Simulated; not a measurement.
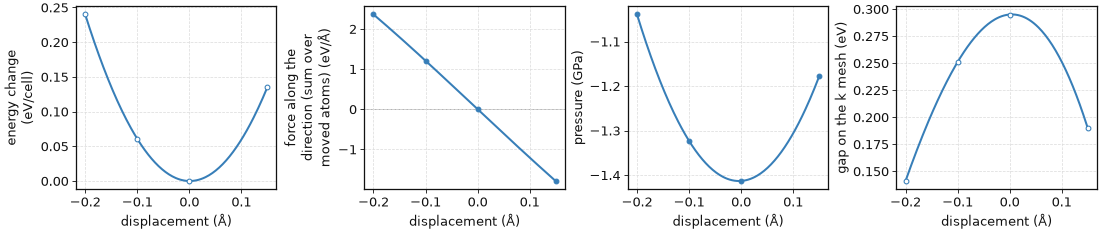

The picture above shows the energy change, force along the direction (sum over moved atoms), pressure and gap on the k mesh against displacement for InSe, space group R3m (No. 160).

Starting cell:
```
CELL_PARAMETERS angstrom
2.00000 1.15470 8.31667
-2.00000 1.15470 8.31667
0.00000 -2.30940 8.31667
ATOMIC_POSITIONS crystal
In 0.00000 0.00000 0.00000
In 0.11220 0.11220 0.11220
Se 0.61550 0.61550 0.61550
Se 0.83000 0.83000 0.83000
```

Method: all atoms of one element of a crystal moved along a line, all else fixed, by plane-wave density functional theory with PAW datasets, free energies less that of the undisturbed cell, pressure positive in compression; scalar-relativistic. Level: PBEsol with D3(BJ), no spin polarisation.

- wave cutoff: 420 eV
- k mesh: 12×12×12
- occupations: Gaussian
- smearing width: 0.03 eV
- k shift: (0, 0, 0) (mesh steps)
- start: as given
- moved element: Se
- direction: (0, 0, 1) (Cartesian unit vector)

> Is the starting structure at a minimum along this coordinate?

Yes: the energy rises on both sides of the starting structure, which is therefore a minimum along this path.

> How does the force along the direction (sum over moved atoms) vary with displacement?

It falls from 2.36 eV/Å at displacement −0.20 Å to −1.79 eV/Å at 0.15 Å, and changes sign near 0.00 Å.

> How does the pressure vary with displacement?

It goes from −1.039 GPa at displacement −0.20 Å to −1.178 GPa at 0.15 Å, not monotonically, with a low of −1.413 GPa at 0.00 Å.

> What happens to the gap?

It stays open and runs from 0.141 eV at displacement −0.20 Å to 0.190 eV at 0.15 Å, with its largest value, 0.295 eV, at 0.00 Å.

Caveats: reference crystal is not relaxed.

Run times: 4 of the runs behind this (PBEsol+D3(BJ) single point; inputs of 4 atoms) took 61 to 96 s of wall time each, on one thread of Arm Neoverse V1. Launch command: `dft run input.yaml --threads 1 --pin off --max-ram 2560MiB --backend cpu --events-out ev --progress --plain --runs-dir out`. The hosts were shared, and the program was a development build.
